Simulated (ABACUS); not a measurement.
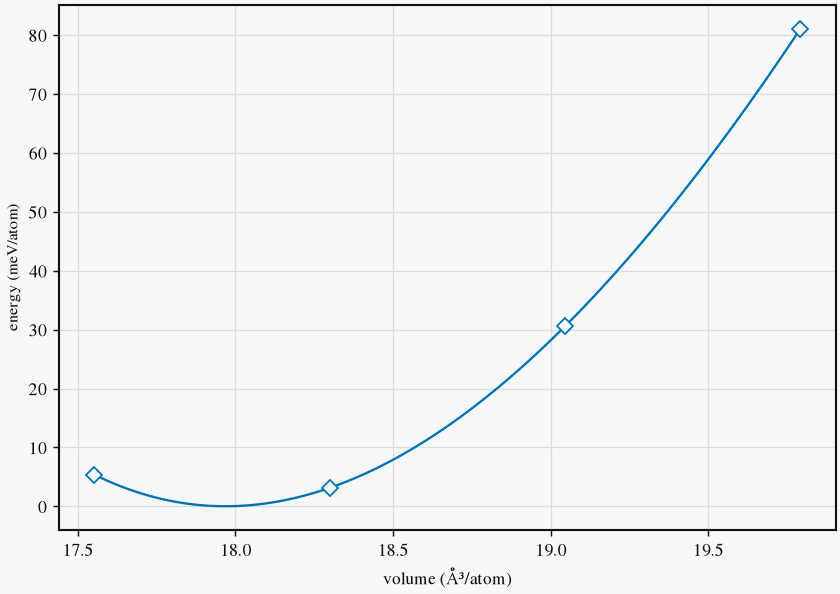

The plot gives the computed energy against volume.

How it was computed, with ABACUS 3.10.1: DFT in plane waves or numerical atomic orbitals with pseudopotentials, no spin polarisation; energies at scaled volumes of the given cell, shape and fractions fixed, counted from the fit's minimum, third-order Birch-Murnaghan fit. Level: LDA.

Question: For which of these solids was it computed?
A. La₂O₃, P-3m1 (No. 164)
B. Si, P6_3/mmc (No. 194)
C. PtS, P4_2/mmc (No. 131)

Answer: C, PtS: energy from 3.12 meV/atom to 81.08 meV/atom, V0 17.97 Å³/atom, B0 170 GPa. The others give: Si, energy from 0.03 meV/atom to 36.27 meV/atom, V0 19.68 Å³/atom, B0 96.6 GPa; La₂O₃, energy from 3.02 meV/atom to 69.03 meV/atom, V0 15.69 Å³/atom, B0 152 GPa.

For La₂O₃, limits of the calculation: the atomic fractions, and in a volume scan the shape, are frozen while scaling, which makes layered, chain and framework solids too stiff.

For PtS, limits of the calculation: spin-orbit coupling left out, heavy elements; the atomic fractions, and in a volume scan the shape, are frozen while scaling, which makes layered, chain and framework solids too stiff.

For Si, limits of the calculation: the atomic fractions, and in a volume scan the shape, are frozen while scaling, which makes layered, chain and framework solids too stiff.

Cost: 12 of the runs behind this (LDA equation of state; inputs of 4 to 5 atoms) needed 10 to 59 s of wall time each (median 37 s), on 4 MPI ranks of AMD EPYC 9R45 (Zen 5) or Intel Xeon 6975P-C (Granite Rapids). The hosts were shared with other jobs, which can slow a run.
